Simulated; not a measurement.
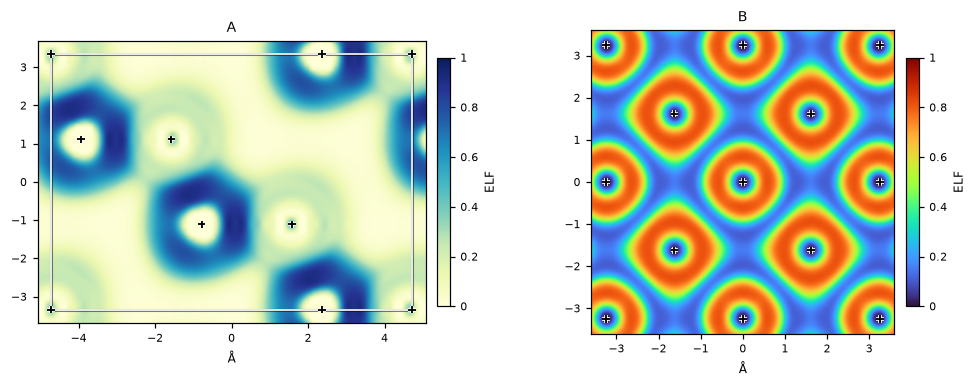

The electron localisation function of 2 systems, each on a plane through atoms (crosses mark nuclei in the plane).

All numbers below come from DFT PBE, scalar-relativistic, plane waves, PAW.

System 1: ZrN, the (011) plane of the calculation cell. Space group Fm-3m; a cell that goes back to a database of computed crystals (as listed there, or changed since), not necessarily the ambient phase.

```xyz
16
Lattice="0.0000 4.5946 -4.5946 4.5946 4.5946 0.0000 4.5946 0.0000 -4.5946" Properties=species:S:1:pos:R:3 pbc="T T T"
Zr    4.5946    4.5946   -2.2973
Zr    2.2973    2.2973   -2.2973
Zr    4.5946    6.8919   -4.5946
Zr    2.2973    4.5946   -4.5946
Zr    6.8919    4.5946   -4.5946
Zr    4.5946    2.2973   -4.5946
Zr    6.8919    6.8919   -6.8919
Zr    4.5946    4.5946   -6.8919
N     2.2973    4.5946   -2.2973
N     0.0000    2.2973   -2.2973
N     2.2973    2.2973    0.0000
N     0.0000    0.0000    0.0000
N     4.5946    4.5946   -4.5946
N     2.2973    2.2973   -4.5946
N     4.5946    2.2973   -2.2973
N     2.2973    0.0000   -2.2973
```

System 2: GaP, the (11̄0) plane of the calculation cell. Space group F-43m; computed pressure about 3 GPa in this cell.

### Match each panel to its system.

Panel A is system 2, GaP: the plane holds Ga and P. Ga–P (2.36 Å): the ELF peaks at about 0.90 in the valence shell of P, 0.8 Å from its nucleus, and is about 0.75 at the midpoint. Panel B is system 1, ZrN: the plane holds Zr and N. Zr–N (2.30 Å): the ELF peaks at about 0.80 in the valence shell of N, 0.7 Å from its nucleus, and drops to about 0.15 between the two atoms; no localised pair shows between them.

Timing: of two timed runs behind this (PBE single point; inputs of 6 to 16 atoms), the shorter took 7.6 s of wall time and the longer 7.8 s, on 2 to 4 threads of AMD EPYC 7B13 (Zen 3) or Arm Neoverse V1. Launch command of the longer: `dft run input.yaml --threads 2 --pin off --max-ram 5120MiB --backend cpu --events-out ev --progress --plain --runs-dir out`. The hosts were shared with other jobs. The program was a development build.
